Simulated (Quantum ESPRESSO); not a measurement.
System: C (space group R-3m).

Computed with Quantum ESPRESSO 7.5: plane-wave DFT, no spin polarisation; energies at scaled volumes of the given cell, shape and fractions fixed, counted from the fit's minimum, third-order Birch-Murnaghan fit. All runs: no spin polarisation.

| setting | value |
| --- | --- |
| k mesh | 12×12×12 |
| occupations | Fermi–Dirac |
| smearing width | 0.05 eV |

Settings that differ: PBEsol: density cutoff 4900 eV, wave cutoff 612 eV, potentials GBRV-1.5-PBEsol; PBE: density cutoff 5990 eV, wave cutoff 748 eV, potentials SSSP-1.3-efficiency-PBE; LDA: density cutoff 4900 eV, wave cutoff 612 eV, potentials GBRV-1.5-LDA.

Describe the result: the pressure against volume, with one curve for each functional. The cases: PBEsol; PBE; LDA.

The fitted equilibrium volumes, smallest first, are LDA 10.610, PBEsol 10.817, PBE 10.923 Å³/atom. The fitted bulk moduli, smallest first, are PBE 223.3, PBEsol 226.5, LDA 233.1 GPa. For PBEsol, the pressure falls from 13.07 GPa at volume 10.25 Å³/atom to −13.61 GPa at 11.56 Å³/atom, and changes sign near 10.81 Å³/atom. For PBE, the pressure falls from 15.66 GPa at volume 10.25 Å³/atom to −11.62 GPa at 11.56 Å³/atom, and changes sign near 10.92 Å³/atom. For LDA, the pressure falls from 8.18 GPa at volume 10.25 Å³/atom to −17.45 GPa at 11.56 Å³/atom, and changes sign near 10.60 Å³/atom.

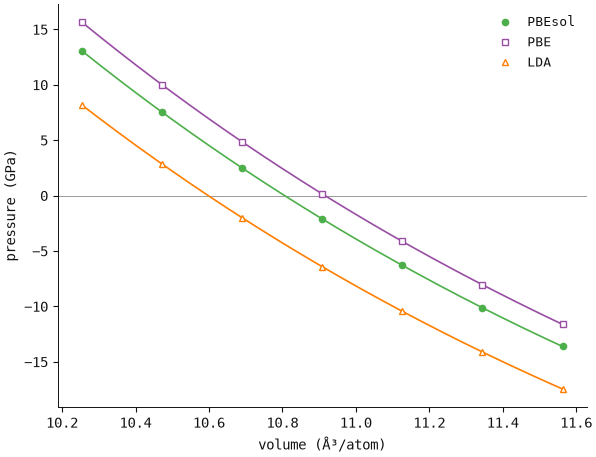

Caveats: the atomic fractions, and in a volume scan the shape, are frozen while scaling, which makes layered, chain and framework solids too stiff.

Wall time of the runs with 4 atoms in the input: PBEsol single point (7 runs), 70 to 75 s each; LDA single point (7 runs), 72 to 77 s each; PBE single point (7 runs), 1.8 to 2.3 min each; PBEsol equation of state, 8.4 min; LDA equation of state, 8.7 min; PBE equation of state, 14 min. They ran on 2 MPI ranks of AMD EPYC 9R45 (Zen 5). Launch command: `OMP_NUM_THREADS=1 mpirun -n 2 pw.x -nk 2 -in pw.in > pw.out`. The times give a sense of scale, and aren't a controlled comparison. The hosts were shared with other jobs.
